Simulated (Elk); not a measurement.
## Single-point calculation, with input and output: AlFe

- system: AlFe (2 atoms in the cell)
- method: DFT, PBE, all-electron APW+lo, Dirac cores, scalar-relativistic bands, spin-polarised (Elk 11.2.3 (patched build))

The structure derives from an entry of the Crystallography Open Database. It belongs to a series of runs on one base structure; here: magnetic structure factors without spin-orbit coupling, Elk.

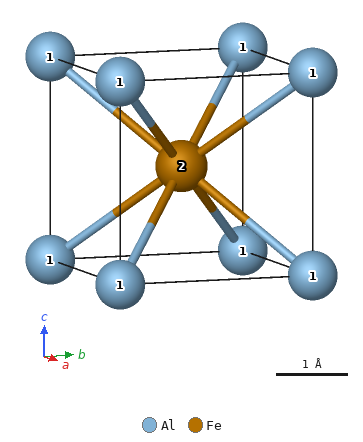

*The structure as given in the input (ball-and-stick view of the cell of the calculation, seen slightly off an axis; atoms are numbered from 1 in the order of the input).*

Near neighbours in the crystal (not all of them lie inside the picture): Al has 8 Fe at 2.52 Å; Fe has 8 Al at 2.52 Å.

### Input (elk.in)
```
tasks
  0
  195
  196

xctype
  20

rgkmax
  7.5

gmaxvr
  14.0

lmaxapw
  9

lmaxo
  7

lmaxi
  2

nrmtscf
  1.5

nempty
  14

epspot
  1e-06

epsengy
  1e-05

maxscl
  160

lradstp
  4

swidth
  0.0036749

hmaxvr
  6.0

reducebf
  0.5

spinpol
  .true.

sppath
  './'

avec
  5.49910302266 0.00000000000 0.00000000000
  0.00000000000 5.49910302266 0.00000000000
  0.00000000000 0.00000000000 5.49910302266

atoms
  2
  'Al.in'
  1
  0.000000000000 0.000000000000 0.000000000000   0.00000 0.00000 0.00000
  'Fe.in'
  1
  0.500000000000 0.500000000000 0.500000000000   0.00000 0.00000 -0.50000

ngridk
  10 10 10
```

Machine: 2 threads of Arm Neoverse V1, 24 GiB of memory available, shared host.

Launch command:
```bash
OMP_NUM_THREADS=2 elk
```

### Standard output
```
┌─────────────────────────────────┐
│ Elk code version 11.2.3 started │
└─────────────────────────────────┘

Info(readinput): the functional depends on the density's gradient
 twice the muffin-tin radial points are taken where nrmtscf is not given

┌──────────────────┐
│ Current task : 0 │
└──────────────────┘

Info(gndstate): no moment of its own; a second start begins; STATE.OUT holds the state before

Warning(gndstate): core states of species 1 leak from the muffin-tin :   0.8529853340E-03

┌────────────────────┐
│ Current task : 195 │
└────────────────────┘

Info(sfacrho): density structure factors written to SFACRHO.OUT

 Energy window :   -1100000.000       1100000.000

┌────────────────────┐
│ Current task : 196 │
└────────────────────┘

Info(sfacmag): magnetic structure factors written to SFACMAG_j.OUT
 for magnetic components j =  1
 (this corresponds to the z-component of the magnetisation)

 Energy window :   -1100000.000       1100000.000

┌──────────────────┐
│ Elk code stopped │
└──────────────────┘
```

### INFO.OUT (set-up, first and last loops)
```
┌─────────────────────────┐
│ Elk code version 11.2.3 │
└─────────────────────────┘

All units are atomic (Hartree, Bohr, etc.)

┌─────────────────────────────────────────────────┐
│ Ground-state run starting from atomic densities │
└─────────────────────────────────────────────────┘

Lattice vectors :
   5.499103023       0.000000000       0.000000000
   0.000000000       5.499103023       0.000000000
   0.000000000       0.000000000       5.499103023

Reciprocal lattice vectors :
   1.142583669       0.000000000       0.000000000
   0.000000000       1.142583669       0.000000000
   0.000000000       0.000000000       1.142583669

Unit cell volume      :    166.2936126
Brillouin zone volume :    1.491640055

Muffin-tin inner radius fraction :   0.1000000000E-01

Nuclei treated as point charges

Species : 1 (Al)
 parameters loaded from : Al.in
 name : aluminium
 nuclear charge    :   -13.00000000
 electronic charge :    13.00000000
 atomic mass :    49184.33496
 muffin-tin radius :    2.090000000
 number of radial points in muffin-tin :    597
 inner part over the whole radius :   0.9135896991E-02
 number on inner part of muffin-tin    :    417
 approximate nuclear radius :   0.5839653600E-04
 number of mesh points to nuclear radius :    195
 atomic positions (lattice), magnetic fields (Cartesian) :
  1 :   0.00000000  0.00000000  0.00000000    0.00000000  0.00000000  0.00000000

Species : 2 (Fe)
 parameters loaded from : Fe.in
 name : iron
 nuclear charge    :   -26.00000000
 electronic charge :    26.00000000
 atomic mass :    101799.2075
 muffin-tin radius :    2.280000000
 number of radial points in muffin-tin :    749
 inner part over the whole radius :   0.9903673831E-02
 number on inner part of muffin-tin    :    533
 approximate nuclear radius :   0.7160107270E-04
 number of mesh points to nuclear radius :    264
 atomic positions (lattice), magnetic fields (Cartesian) :
  1 :   0.50000000  0.50000000  0.50000000    0.00000000  0.00000000 -0.50000000

Total number of atoms per unit cell :    2
Total muffin-tin volume :    87.88785985
 ratio of muffin-tin to unit cell volume :   0.5285101363

Spin treatment :
 spin-polarised
 global magnetic field (Cartesian) :    0.000000000       0.000000000       0.000000000
 collinear magnetisation in z-direction

Number of Bravais lattice symmetries :   48
Number of crystal symmetries         :   48
Crystal has inversion symmetry
Real symmetric eigensolver will be used

k-point grid :     10    10    10
k-point offset :    0.000000000       0.000000000       0.000000000
k-point set is reduced with full crystal symmetry group
Total number of k-points :       56

Muffin-tin radius times maximum |G+k| :    7.500000000
 using average radius
Maximum |G+k| for APW functions       :    3.432494279
Maximum (1/2)|G+k|²                   :    5.891008488
Maximum |G| for potential and density :    14.00000000
Constant for pseudocharge density :    8
 order of it for each species :   15  15
 order of it for pair densities of each species (exact exchange by exxq0 0: 16) :   10  12
Radial integration step length :    4

G-vector grid sizes :     25    25    25
Number of G-vectors :     7809

Maximum angular momentum used for
 APW functions            :    9
 outer part of muffin-tin :    7
 inner part of muffin-tin :    2

Total nuclear charge    :   -39.00000000
Total core charge       :    14.00000000
Total valence charge    :    25.00000000
Total excess charge     :    0.000000000
Total electronic charge :    39.00000000

Effective Wigner radius, rₛ :    1.005944724

Number of empty states         :     28
Total number of valence states :     82
Total number of core states    :     14

Third-order local-orbitals added for an l without core states : T
Total number of local-orbitals :     43

Exchange-correlation functional :     20     0     0
 Perdew-Burke-Ernzerhof, Phys. Rev. Lett. 77, 3865 (1996)
 gradient requirement :    1
 generalised gradient approximation (GGA)

Smearing type :    3
 Fermi-Dirac
Smearing width :   0.3674900000E-02
Effective electronic temperature (K) :    1160.441639

Mixing type :    3
 Broyden mixing, J. Phys. A: Math. Gen. 17, L317 (1984)

Kohn-Sham potential initialised from atomic data

┌──────────────────────────────┐
│ Self-consistent loop started │
└──────────────────────────────┘

┌─────────────────┐
│ Loop number : 1 │
└─────────────────┘

Energies :
 Fermi                       :     0.24462921980549
 sum of occupied eigenvalues :     -867.17162946804
 electron kinetic            :      1533.4958163808
 core electron kinetic       :      1330.6720808036
 Coulomb                     :     -2974.7110396213
 Coulomb potential           :     -2300.0093477360
 nuclear-nuclear             :     -267.28223435475
 electron-nuclear            :     -3123.4537484917
 Hartree                     :      416.02494322515
 Madelung                    :     -1824.7063657533
 xc potential                :     -100.54913187730
 xc effective B-field        :    -0.82978880350153E-01
 external B-field            :      0.0000000000000
 exchange                    :     -72.983473868521
 correlation                 :     -1.7311774780571
 electron entropic           :    -0.31937766042647E-02
 total energy                :     -1515.9330683637
 (external B-field energy excluded from total)

Charges :
 core                        :    14.00000000
 valence                     :    25.00000000
 interstitial                :    2.890195463
 muffin-tins (core leakage)
  species : 1 (Al)
   atom 1                    :    11.09032469     (  0.9020402073E-03)
  species : 2 (Fe)
   atom 1                    :    25.01947984     ( -0.7640941089E-06)
 total in muffin-tins        :    36.10980454
 total calculated charge     :    38.99885138
 total charge                :    39.00000000
 error                       :   0.1148616739E-02

Moments :
 interstitial                :  -0.7271326031E-01
 muffin-tins
  species : 1 (Al)
   atom 1                    :  -0.6126422050E-01
  species : 2 (Fe)
   atom 1                    :    2.046659909
 total in muffin-tins        :    1.985395689
 total moment                :    1.912682428

┌─────────────────┐
│ Loop number : 2 │
└─────────────────┘

Energies :
 Fermi                       :     0.24574225328630
 sum of occupied eigenvalues :     -867.13556125646
 electron kinetic            :      1533.3141675239
 core electron kinetic       :      1330.8523834324
 Coulomb                     :     -2974.6751085466
 Coulomb potential           :     -2300.0499724193
 nuclear-nuclear             :     -267.28223435475
 electron-nuclear            :     -3123.3402700003
 Hartree                     :      415.94739580847
 Madelung                    :     -1824.6501223369
 xc potential                :     -100.33393334839
 xc effective B-field        :    -0.82932484751129E-01
 external B-field            :      0.0000000000000
 exchange                    :     -72.979164178463
 correlation                 :     -1.7311718873665
 electron entropic           :    -0.31935755989460E-02
 total energy                :     -1516.0744706641
 (external B-field energy excluded from total)

Charges :
 core                        :    14.00000000
 valence                     :    25.00000000
 interstitial                :    2.892807755
 muffin-tins (core leakage)
  species : 1 (Al)
   atom 1                    :    11.09211622     (  0.9014274782E-03)
  species : 2 (Fe)
   atom 1                    :    25.01507602     ( -0.7640941462E-06)
 total in muffin-tins        :    36.10719224
 total calculated charge     :    38.99885135
 total charge                :    39.00000000
 error                       :   0.1148651234E-02

Moments :
 interstitial                :  -0.7260299502E-01
 muffin-tins
  species : 1 (Al)
   atom 1                    :  -0.6135518064E-01
  species : 2 (Fe)
   atom 1                    :    2.046207014
 total in muffin-tins        :    1.984851834
 total moment                :    1.912248839

RMS change in Kohn-Sham potential (target) :    2.254639707     (  0.1000000000E-05)
Absolute change in total energy (target)   :   0.1414023003     (  0.1000000000E-04)

[... loops left out ...]

┌──────────────────┐
│ Loop number : 53 │
└──────────────────┘

Energies :
 Fermi                       :     0.32523314301849
 sum of occupied eigenvalues :     -864.18795187698
 electron kinetic            :      1533.2904978874
 core electron kinetic       :      1330.6882834819
 Coulomb                     :     -2974.3144017279
 Coulomb potential           :     -2300.7479742106
 nuclear-nuclear             :     -267.28223435475
 electron-nuclear            :     -3121.9073037744
 Hartree                     :      414.87513640122
 Madelung                    :     -1823.9404146226
 xc potential                :     -96.717483498944
 xc effective B-field        :    -0.12993144137888E-01
 external B-field            :      0.0000000000000
 exchange                    :     -72.889356569831
 correlation                 :     -1.7342139343323
 electron entropic           :    -0.27329330820879E-02
 total energy                :     -1515.6502072778
 (external B-field energy excluded from total)

Charges :
 core                        :    14.00000000
 valence                     :    25.00000000
 interstitial                :    2.915522714
 muffin-tins (core leakage)
  species : 1 (Al)
   atom 1                    :    11.14680462     (  0.8529853371E-03)
  species : 2 (Fe)
   atom 1                    :    24.93767267     ( -0.7640941160E-06)
 total in muffin-tins        :    36.08447729
 total calculated charge     :    38.99886133
 total charge                :    39.00000000
 error                       :   0.1138668798E-02

Moments :
 interstitial                :  -0.1793404978E-01
 muffin-tins
  species : 1 (Al)
   atom 1                    :  -0.2937243241E-01
  species : 2 (Fe)
   atom 1                    :   0.7975356629
 total in muffin-tins        :   0.7681632305
 total moment                :   0.7502291808

RMS change in Kohn-Sham potential (target) :   0.6002641345E-06 (  0.1000000000E-05)
Absolute change in total energy (target)   :   0.4731508625E-05 (  0.1000000000E-04)

Info : total energy with the field's less that of the state before :  -0.1079369189E-02

Convergence targets achieved

┌──────────────────┐
│ Loop number : 54 │
└──────────────────┘

Energies :
 Fermi                       :     0.32523293266262
 sum of occupied eigenvalues :     -864.18795514506
 electron kinetic            :      1533.2905011213
 core electron kinetic       :      1330.6882831260
 Coulomb                     :     -2974.3144053665
 Coulomb potential           :     -2300.7479715479
 nuclear-nuclear             :     -267.28223435475
 electron-nuclear            :     -3121.9073138148
 Hartree                     :      414.87514280302
 Madelung                    :     -1823.9404195926
 xc potential                :     -96.717492901027
 xc effective B-field        :    -0.12992770317814E-01
 external B-field            :      0.0000000000000
 exchange                    :     -72.889356759401
 correlation                 :     -1.7342139492601
 electron entropic           :    -0.27329402898365E-02
 total energy                :     -1515.6502078941
 (external B-field energy excluded from total)

Charges :
 core                        :    14.00000000
 valence                     :    25.00000000
 interstitial                :    2.915522419
 muffin-tins (core leakage)
  species : 1 (Al)
   atom 1                    :    11.14680461     (  0.8529853340E-03)
  species : 2 (Fe)
   atom 1                    :    24.93767297     ( -0.7640940165E-06)
 total in muffin-tins        :    36.08447758
 total calculated charge     :    38.99886133
 total charge                :    39.00000000
 error                       :   0.1138669154E-02

Moments :
 interstitial                :  -0.1792834585E-01
 muffin-tins
  species : 1 (Al)
   atom 1                    :  -0.2937018937E-01
  species : 2 (Fe)
   atom 1                    :   0.7975257840
 total in muffin-tins        :   0.7681555946
 total moment                :   0.7502272488

┌──────────────────────────────┐
│ Self-consistent loop stopped │
└──────────────────────────────┘

Warning : core states of species 1 leak from the muffin-tin :   0.8529853340E-03

Wrote STATE.OUT
```

### File LINENGY.OUT
```
Species : 1 (Al), atom : 1
 APW functions :
  l = 0, energy derivative = 0 :   0.1500000000
  l = 1, energy derivative = 0 :   0.1500000000
  l = 2, energy derivative = 0 :   0.1500000000
  l = 3, energy derivative = 0 :   0.1500000000
  l = 4, energy derivative = 0 :   0.1500000000
  l = 5, energy derivative = 0 :   0.1500000000
  l = 6, energy derivative = 0 :   0.1500000000
  l = 7, energy derivative = 0 :   0.1500000000
  l = 8, energy derivative = 0 :   0.1500000000
  l = 9, energy derivative = 0 :   0.1500000000
 local-orbital functions :
  l.o. = 1, l = 0, energy derivative = 0 :   0.1500000000
  l.o. = 1, l = 0, energy derivative = 1 :   0.1500000000
  l.o. = 2, l = 1, energy derivative = 0 :   0.1500000000
  l.o. = 2, l = 1, energy derivative = 1 :   0.1500000000
  l.o. = 3, l = 1, energy derivative = 0 :   0.1500000000
  l.o. = 3, l = 1, energy derivative = 0 :   -2.015816073
  l.o. = 4, l = 2, energy derivative = 0 :   0.3000000000
  l.o. = 4, l = 2, energy derivative = 1 :   0.3000000000
  l.o. = 5, l = 1, energy derivative = 0 :   0.1500000000
  l.o. = 5, l = 1, energy derivative = 1 :   0.1500000000
  l.o. = 5, l = 1, energy derivative = 2 :   0.1500000000
  l.o. = 6, l = 2, energy derivative = 0 :   0.3000000000
  l.o. = 6, l = 2, energy derivative = 1 :   0.3000000000
  l.o. = 6, l = 2, energy derivative = 2 :   0.3000000000

Species : 2 (Fe), atom : 1
 APW functions :
  l = 0, energy derivative = 0 :   0.1500000000
  l = 1, energy derivative = 0 :   0.1500000000
  l = 2, energy derivative = 0 :   0.1500000000
  l = 3, energy derivative = 0 :   0.1500000000
  l = 4, energy derivative = 0 :   0.1500000000
  l = 5, energy derivative = 0 :   0.1500000000
  l = 6, energy derivative = 0 :   0.1500000000
  l = 7, energy derivative = 0 :   0.1500000000
  l = 8, energy derivative = 0 :   0.1500000000
  l = 9, energy derivative = 0 :   0.1500000000
 local-orbital functions :
  l.o. = 1, l = 0, energy derivative = 0 :   0.1500000000
  l.o. = 1, l = 0, energy derivative = 1 :   0.1500000000
  l.o. = 2, l = 1, energy derivative = 0 :   0.1500000000
  l.o. = 2, l = 1, energy derivative = 1 :   0.1500000000
  l.o. = 3, l = 2, energy derivative = 0 :   0.1500000000
  l.o. = 3, l = 2, energy derivative = 1 :   0.1500000000
  l.o. = 4, l = 0, energy derivative = 0 :   0.1500000000
  l.o. = 4, l = 0, energy derivative = 0 :   -2.847751877
  l.o. = 5, l = 1, energy derivative = 0 :   0.1500000000
  l.o. = 5, l = 1, energy derivative = 0 :   -1.601489382
  l.o. = 6, l = 2, energy derivative = 0 :   0.1500000000
  l.o. = 6, l = 2, energy derivative = 0 :   0.3408226651
  l.o. = 7, l = 2, energy derivative = 0 :   0.1500000000
  l.o. = 7, l = 2, energy derivative = 1 :   0.1500000000
  l.o. = 7, l = 2, energy derivative = 2 :   0.1500000000
```

### Key numbers

- outcome: converged
- space group (tolerance 0.01 Å): Pm-3m (221)
- total energy: −1515.650208 hartree
- Fermi energy: 0.325233 hartree
- wall time: 89 s (CPU time 2.8 min)
- peak memory: 0.08 GiB

The electronic state found may not be the lowest one. Warnings of the run: core states of species 1 leak from the muffin-tin.
